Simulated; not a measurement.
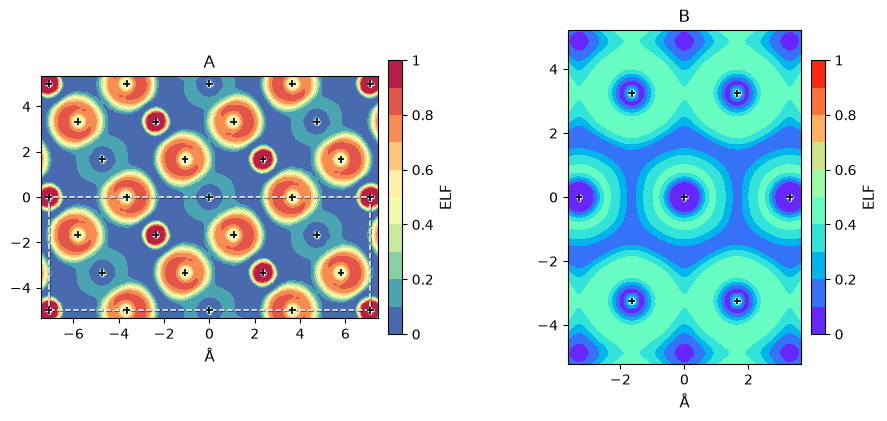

The electron localisation function of 2 systems, each on a plane through atoms (crosses mark nuclei in the plane).

Theory: DFT r2SCAN, scalar-relativistic, plane waves, PAW.

System 1: LiGaO$_{2}$, the (110) plane of the conventional cell. Space group R-3m; changed on purpose from its base cell (volume × 0.97, shape and atoms relaxed); computed pressure about 4 GPa in this cell.

```xyz
12
Lattice="2.8862 0.0000 0.0000 -1.4431 2.4995 0.0000 0.0000 0.0000 14.1864" Properties=species:S:1:pos:R:3 pbc="T T T"
Li    0.0000    0.0000    0.0000
Li    1.4431    0.8332    4.7287
Li    0.0000    1.6664    9.4576
Ga    0.0000    1.6664    2.3644
Ga    0.0000    0.0000    7.0932
Ga    1.4431    0.8332   11.8219
O     0.0000    0.0000    3.4413
O     1.4431    0.8332    8.1701
O     0.0000    1.6664   12.8990
O     1.4431    0.8332    1.2874
O     0.0000    1.6664    6.0163
O     0.0000    0.0000   10.7450
```

System 2: TlBi$_{2}$, the (110) plane of the conventional cell. Space group P6/mmm; a structure from a database of computed crystals, not necessarily the ambient phase; changed on purpose from its base cell (volume × 0.94, shape and atoms relaxed); computed pressure about 3 GPa in this cell; computed without spin polarisation.

```cif
data_structure
_symmetry_space_group_name_H-M 'P 1'
_symmetry_Int_Tables_number 1
_cell_length_a 5.6240
_cell_length_b 5.6240
_cell_length_c 3.2943
_cell_angle_alpha 90.000
_cell_angle_beta 90.000
_cell_angle_gamma 120.000
_cell_volume 90.24
loop_
_atom_site_label
_atom_site_type_symbol
_atom_site_fract_x
_atom_site_fract_y
_atom_site_fract_z
_atom_site_occupancy
Tl1 Tl 0.00000 0.00000 0.00000 1
Bi1 Bi 0.66667 0.33333 0.50000 1
Bi2 Bi 0.33333 0.66667 0.50000 1
```

Match each panel to its system.

Panel A is system 1, LiGaO$_{2}$: the plane holds Li, Ga and O. Ga–O (1.98 Å): the ELF peaks at about 0.80 in the valence shell of O, 0.6 Å from its nucleus, and is about 0.30 at the midpoint. Panel B is system 2, TlBi$_{2}$: the plane holds Tl and Bi. Tl–Tl (3.29 Å): the ELF is about 0.15 at the midpoint (no shared electron pair shows on this line).

Timing: of two timed runs behind this (r2SCAN fixed-volume relaxation; inputs of 3 to 4 atoms), the shorter needed 32 s of wall time and the longer 64 s, on one thread of Arm Neoverse V1 or Arm Neoverse V2. Launch command: `dft run input.yaml --threads 1 --pin off --max-ram 2560MiB --backend cpu --events-out ev --progress --plain --runs-dir out`. The hosts were shared with other jobs. The program was a development build.
